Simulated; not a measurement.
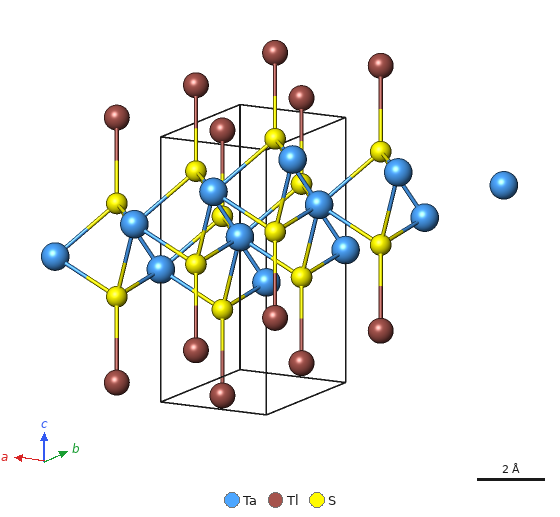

Reference structure: a symmetric starting cell of TaTlS2 (made from another compound by putting Tl in place of In). A ball-and-stick model of the cell of the calculation, repeated 2 × 3 × 1 with one cell outlined, seen from a free direction.

All numbers below come from DFT PBEsol, scalar-relativistic, plane waves, PAW. Settings: plane-wave cutoff 420 eV; k-point mesh 15 × 15 × 6; occupations gaussian; smearing width 0.1 eV; no spin polarisation.

Change: All lengths are scaled by +3.5 % (volume +10.8 %), the atoms keeping their fractional coordinates. No relaxation follows. The starting cell wasn't computed here and needn't be at equilibrium, so the pressure needn't be due to the change alone.

Input
```yaml
crystal:
  lattice:
    - [3.4431367374, 0.0, 0.0]
    - [-1.7215683686, 2.9818438833, 0.0]
    - [0.0, 0.0, 9.1696566727]
  atoms:
    - { symbol: Ta, position: [0.0, 0.0, 0.5] }
    - { symbol: Tl, position: [0.66666667, 0.33333333, 0.0] }
    - { symbol: S, position: [0.66666667, 0.33333333, 0.67589174] }
    - { symbol: S, position: [0.66666667, 0.33333333, 0.32410826] }
basis:
  ecutwfc: 420
kpoints:
  mp_grid: { grid: [15, 15, 6] }
hamiltonian:
  xc: pbesol
scf:
  occupations: { method: gaussian, width: 0.1 }
output:
  forces: true
  stress: true
  eigenvalues: true
```

Question: What is the effect?

Answer: The pressure is −9.3 GPa (not all of it need come from the change, since the unchanged cell can be under pressure at this level too). The principal stresses (compression positive) are −8.6 GPa along c and −9.6 GPa across it. The largest forces, 1.6 eV/Å, act on S3 and S4; on S3 it points along −c. Some distances before and after: S–Tl 2.872 → 2.972 Å, S–Ta 2.474 → 2.560 Å. The space group stays P-6m2 (No. 187).

The changed structure in the same view:

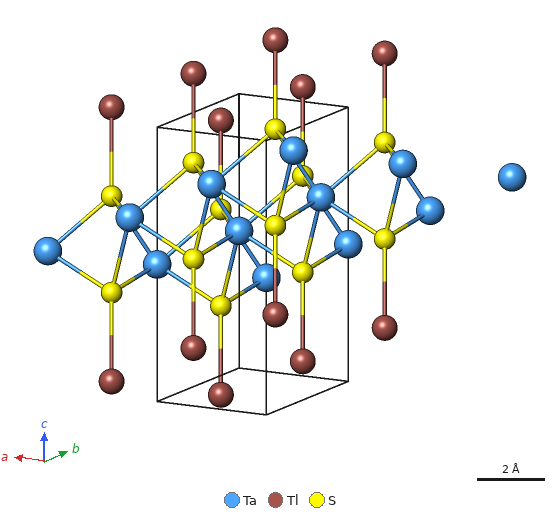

Time and hardware: the PBEsol single point behind this (4 atoms in its input) took 14 s of wall time on one thread (processor not recorded). The program was a development build.
